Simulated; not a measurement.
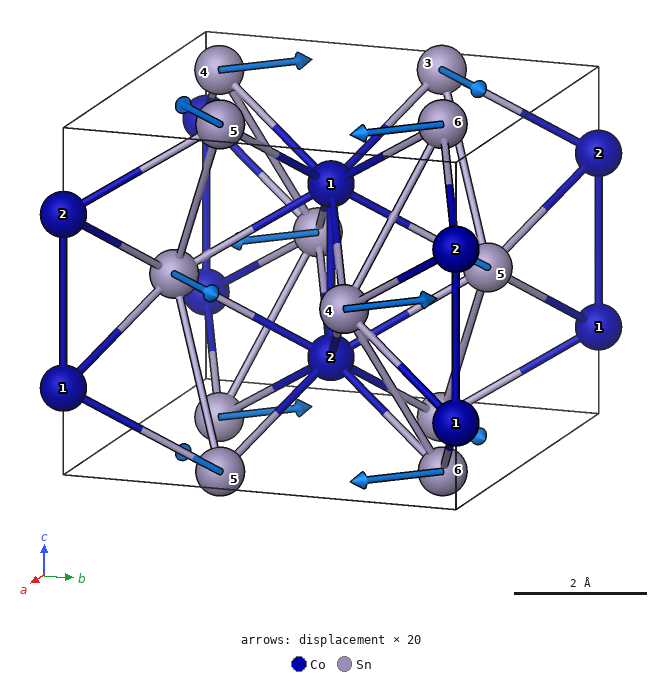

This is a relaxation of a crystal of CoSn2 (set up in I4/mcm). The starting structure is drawn; blue arrows show the displacements (the part carried along by the change of the cell is left out), magnified 20 times.

Style: ball-and-stick. Shown: the conventional cell (2 times the calculation's cell), slightly off an axis. Lengths and directions refer to the drawn axes.

Theory: DFT r2SCAN, scalar-relativistic, plane waves, PAW. Settings: plane-wave cutoff 500 eV; k-point mesh 8 × 8 × 8; occupations gaussian; smearing width 0.1 eV; collinear spin; cell and atoms relaxed; force threshold 0.005 eV/Å; at most 80 steps.

### What happened in the run?

The largest moves relative to the cell, 0.079 Å, are those of Sn3, Sn4, Sn5 and Sn6. Sn4 goes along [−1 1 0]. Co stays in place. The volume changes by −2.2 %, with a = b 6.365 → 6.313 Å (−0.8 %), c 5.457 → 5.425 Å (−0.6 %). Some distances before and after: Sn3–Sn5 2.844 → 2.979 Å, Sn3–Sn5 (another image) 3.192 → 3.092 Å, Co1–Sn3 2.759 → 2.715 Å, Co1–Co2 2.729 → 2.712 Å. The space group stays I4/mcm (No. 140). After 3 accepted moves (5 points after the start) the energy has fallen by 26.8 meV per atom. Largest force component: 0.66 eV/Å at the start, 0.00013 eV/Å at the end. The pressure goes from −2.44 to −0.01 GPa. The line search rejected the trial step at point 1 of the run, counted from 0. At 1 point the geometry stayed and the basis and grid were re-selected for the new cell (energy shift of 0.1 meV per atom at most each time). The program noted that the starting moments weren't kept.
